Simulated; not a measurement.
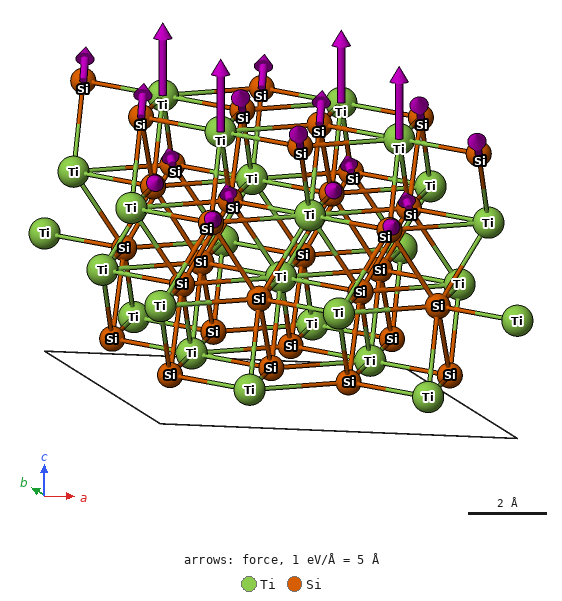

Starting geometry of a slab of composition TiSi2 (cut from the Fddd phase) with the computed forces as purple arrows. Style: ball-and-stick. Shown: the 2 × 2 repeat of the cell, outlined in the plane, without the vacuum, slightly off an axis.

Case: clean slab, lower half held. The slab is the (0 0 1) face of TiSi2. 6 atoms are held fixed.

All numbers below come from an electronic-structure code, DFT PBE+D3(BJ), scalar-relativistic, plane waves, PAW.

The input:
```yaml
crystal:
  lattice:
    - [4.7035829113, 0.0, 0.0]
    - [-2.3206826669, 4.0912252643, 0.0]
    - [0.0, 0.0, 23.346095833]
  atoms:
    - { symbol: Ti, position: [0.5, 0.0, 0.3640865719] }
    - { symbol: Si, position: [0.1634549968, 0.3365450032, 0.3640865719] }
    - { symbol: Si, position: [0.8365450032, 0.6634549968, 0.3640865719] }
    - { symbol: Ti, position: [0.0, 0.0, 0.454695524] }
    - { symbol: Si, position: [0.3365450032, 0.6634549968, 0.454695524] }
    - { symbol: Si, position: [0.6634549968, 0.3365450032, 0.454695524] }
    - { symbol: Ti, position: [0.0, 0.5, 0.545304476] }
    - { symbol: Si, position: [0.6634549968, 0.8365450032, 0.545304476] }
    - { symbol: Si, position: [0.3365450032, 0.1634549968, 0.545304476] }
    - { symbol: Ti, position: [0.5, 0.5, 0.6359134281] }
    - { symbol: Si, position: [0.8365450032, 0.1634549968, 0.6359134281] }
    - { symbol: Si, position: [0.1634549968, 0.8365450032, 0.6359134281] }
basis:
  ecutwfc: 420
kpoints:
  mp_grid: { grid: [7, 7, 1] }
hamiltonian:
  xc: pbe
  dispersion: d3bj
scf:
  occupations: { method: gaussian, width: 0.1 }
output:
  forces: true
  eigenvalues: true
  write_density: true
  write_potential: true
  elf: true
  volumetric_format: npy
relax:
  adjacent_minimum: "off"
  f_tol: 0.03
  max_steps: 70
  constraints: [{ sites: [0, 1, 2, 3, 4, 5] }]
efield:
  axis: 3
  dipole_correction: true
  ramp_width: 0.04
```

Command:
```bash
dft run input.yaml --threads 4 --pin off --max-ram 10240MiB --backend cpu --events-out ev --progress --plain --runs-dir out
```

### Is this structure relaxed? If not, where do the atoms go?

It isn't relaxed: the largest force vector, on Ti10, is 0.39 eV/Å. The final displacements follow the starting forces only in part (cosine between the two patterns 0.82). The energy falls by 29.0 meV per cell of the calculation in 2 geometry steps. Largest force component left free by the constraints: 0.39 eV/Å at the start, 0.026 eV/Å at the end. The largest move is that of Ti10, 0.080 Å along the normal (+c). By element the largest moves are Ti 0.080 Å, Si 0.060 Å. The lattice vectors keep their values. Near-neighbour distances that change, for instance: Si8–Ti10 2.524 → 2.564 Å, Ti7–Ti10 3.163 → 3.195 Å, Si5–Si8 2.503 → 2.533 Å, Si5–Ti7 2.524 → 2.551 Å.

A run of the PBE+D3(BJ) relaxation behind this (12 atoms in its input) took 40 s (wall time) on 4 threads of Intel Xeon Platinum 8375C (Ice Lake), with a peak memory of 1.2 GiB. The host was shared, so the time is rough. The program was a development build.
